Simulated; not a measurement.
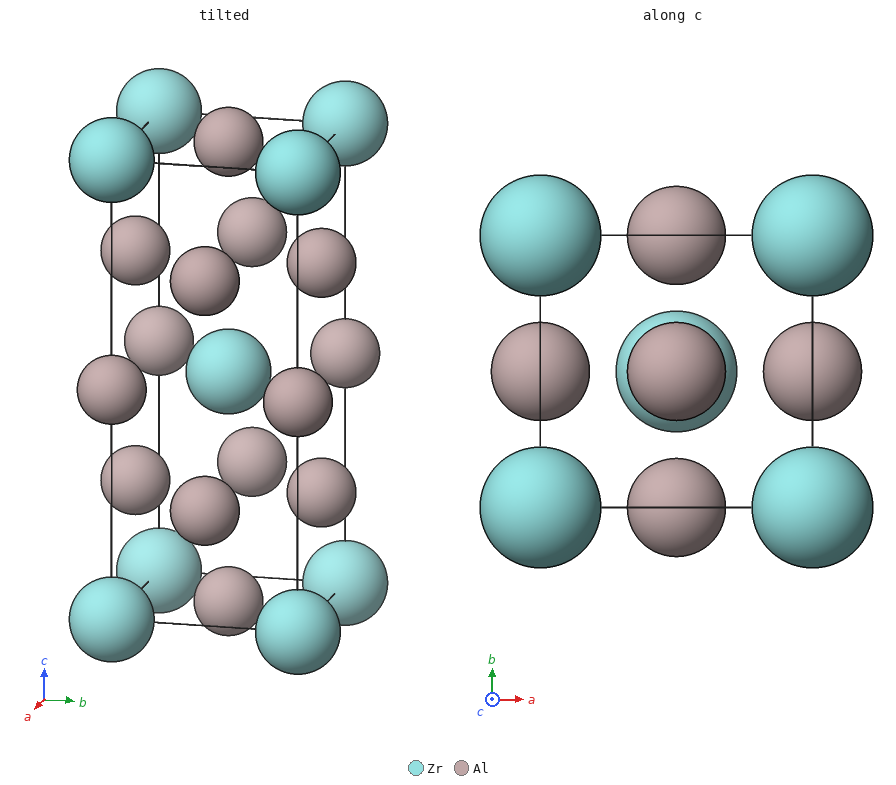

The structure above is drawn in spheres-only style and viewed slightly off an axis and along the c axis. The frame is the conventional unit cell; atoms at its boundary are shown with their periodic copies.

Read off the composition.

Answer. ZrAl3. The cell holds 2 Zr, 6 Al, counting shared atoms by their share.

What are the crystal system and the lattice centring?

Answer. Body-centred tetragonal.

Determine the space group.

Answer. I4/mmm (No. 139), with Zr on 2a, Al on 2b and Al on 4d.

The structure was taken from a structure listed in the Materials Project. The cell was then strained or its atoms displaced on purpose. It went into a calculation with the program.

Timing: the PBE single point behind this (4 atoms in its input) took 23 s of wall time on one thread (processor not recorded). The program was a development build.
